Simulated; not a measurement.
One cell, run at 5 values of the k-point mesh.
- system: HgTe (P3_121, 6 atoms in the cell)
- method: DFT PBEsol, scalar-relativistic, plane waves, PAW; cutoff 420 eV, Gaussian smearing of 0.02 eV
ΔE is the free energy less its value at the densest setting, 6×6×4.
Dashed lines or grey bands mark the tolerance: 1 meV/atom and 0.02 eV.
Values: 1×1×1, 3×3×1, 3×3×2, 6×6×2 and 6×6×4.

Q: How do the results converge (to 1 meV/atom and 0.02 eV)?

A: The free energy at the last setting but one, 6×6×2, is still more than 1 meV/atom from the densest setting's value, so the scan doesn't show it converged. It is off by 2000 meV/atom at 1×1×1, 23 meV/atom at 3×3×2 and 2.2 meV/atom at 6×6×2 (always above it). The gap on the mesh is within 0.02 eV of the densest setting's value from 3×3×2 on. It is 0.56 eV at 1×1×1, 0.76 eV at 3×3×1 and 0.61 eV at 6×6×4. The system has a gap at this level.

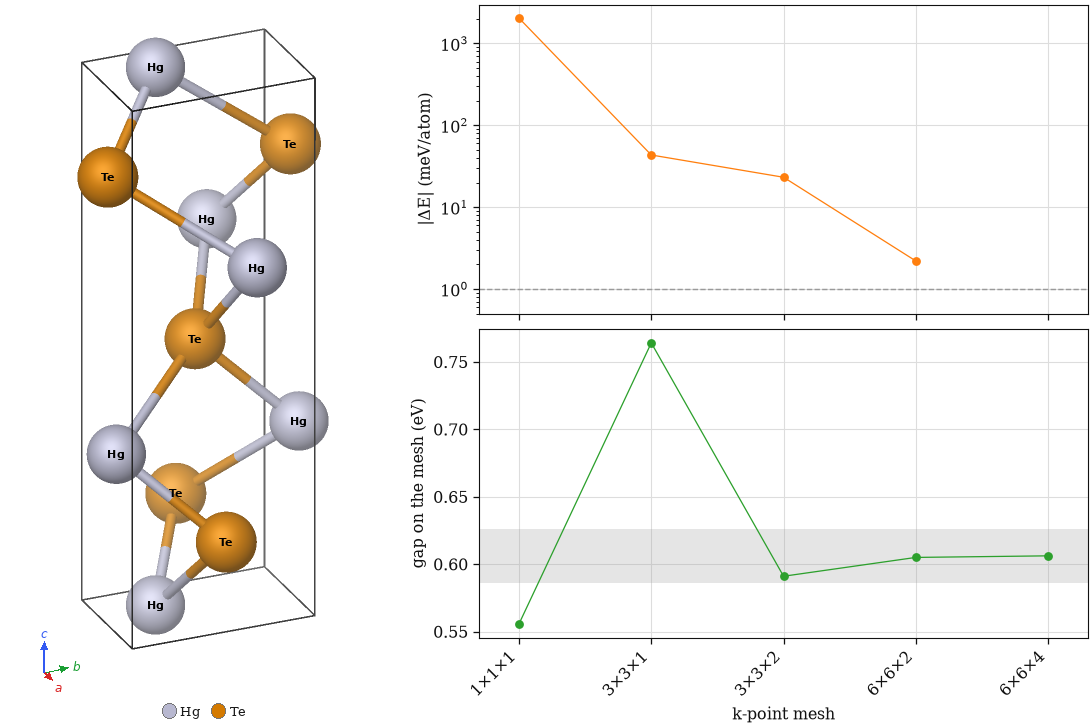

Beside the plot: the structure.

Time and hardware: 5 timed runs behind this (PBEsol single point; inputs of 6 atoms) needed 1.7 to 36 s of wall time each (median 6.3 s), on one thread of Arm Neoverse V1. The hosts were shared, so the times are rough. The program was a development build.
